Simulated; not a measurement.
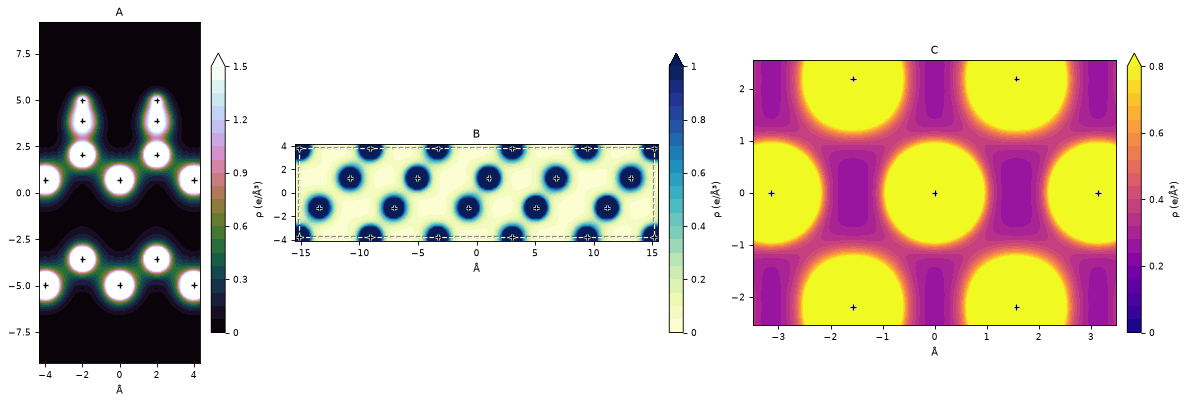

The valence charge density (pseudo) of 3 systems, each on a plane through atoms (crosses mark nuclei in the plane).

Theory: DFT PBEsol, scalar-relativistic, plane waves, PAW.

System 1: Ga$_{3}$As$_{3}$HC (slab), the (010) plane of the calculation cell, a cut from vacuum to vacuum. Spin-polarised.

```
CELL_PARAMETERS angstrom
4.00100 0.00000 0.00000
0.00000 4.00100 0.00000
0.00000 0.00000 27.17284
ATOMIC_POSITIONS crystal
As 0.00000 0.50000 0.31281
Ga 0.50000 0.50000 0.36487
As 0.50000 0.00000 0.41693
Ga 0.00000 0.00000 0.46797
As 0.00000 0.50000 0.52203
Ga 0.50000 0.50000 0.57189
C 0.50000 0.50000 0.63924
H 0.50000 0.50000 0.67939
```

System 2: TaRu, the (101) plane of the conventional cell. Space group P4/mmm; changed on purpose from its base cell (strain -0.0250 x Voigt [0, 1, 0, 0, 0, 0], atoms carried along); computed pressure about 7 GPa in this cell; computed without spin polarisation.

```
CELL_PARAMETERS angstrom
-3.13981 0.00000 0.00000
0.00000 0.00000 -3.13981
0.00000 -3.06131 0.00000
ATOMIC_POSITIONS crystal
Ta 0.50000 0.50000 0.50000
Ru 0.00000 0.00000 0.00000
```

System 3: Bi$_{2}$Te$_{3}$, the (110) plane of the conventional cell. Space group R-3m.

```
CELL_PARAMETERS angstrom
4.38084 0.00000 0.00000
-2.19042 3.79392 0.00000
0.00000 0.00000 30.32330
ATOMIC_POSITIONS crystal
Bi 0.33333 0.66667 0.06649
Bi 0.00000 0.00000 0.39983
Bi 0.66667 0.33333 0.73316
Bi 0.33333 0.66667 0.26684
Bi 0.00000 0.00000 0.60017
Bi 0.66667 0.33333 0.93351
Te 0.00000 0.00000 0.00000
Te 0.66667 0.33333 0.33333
Te 0.33333 0.66667 0.66667
Te 0.00000 0.00000 0.21001
Te 0.66667 0.33333 0.54334
Te 0.33333 0.66667 0.87667
Te 0.66667 0.33333 0.12333
Te 0.33333 0.66667 0.45666
Te 0.00000 0.00000 0.78999
```

Match each panel to its system.

Answer. Panel A is system 1, Ga$_{3}$As$_{3}$HC: the plane holds As, Ga, C and H. C–H (1.09 Å): ρ is about 2 e/Å³ halfway. Panel B is system 3, Bi$_{2}$Te$_{3}$: the plane holds Bi and Te. Bi–Te (3.06 Å): the density is about 0.29 e/Å³ at the midpoint. Panel C is system 2, TaRu: the plane holds Ta and Ru. Ta–Ru (2.70 Å): ρ at the midpoint is about 0.39 e/Å³.

Wall-clock times: PBEsol single point (2 atoms), 17 s on one thread of Intel Xeon Platinum 8488C (Sapphire Rapids); PBEsol relaxation (8 atoms), 1.8 min on 2 threads of Intel Xeon 6975P-C (Granite Rapids); PBEsol cell relaxation (5 atoms), 5.8 min on one thread of AMD EPYC 7R43 (Zen 3). Launch command of the longest: `dft run input.yaml --threads 1 --pin off --max-ram 2560MiB --backend cpu --events-out ev --progress --plain --runs-dir out`. The times give a sense of scale, and aren't a controlled comparison. The hosts were shared, and the program was a development build.
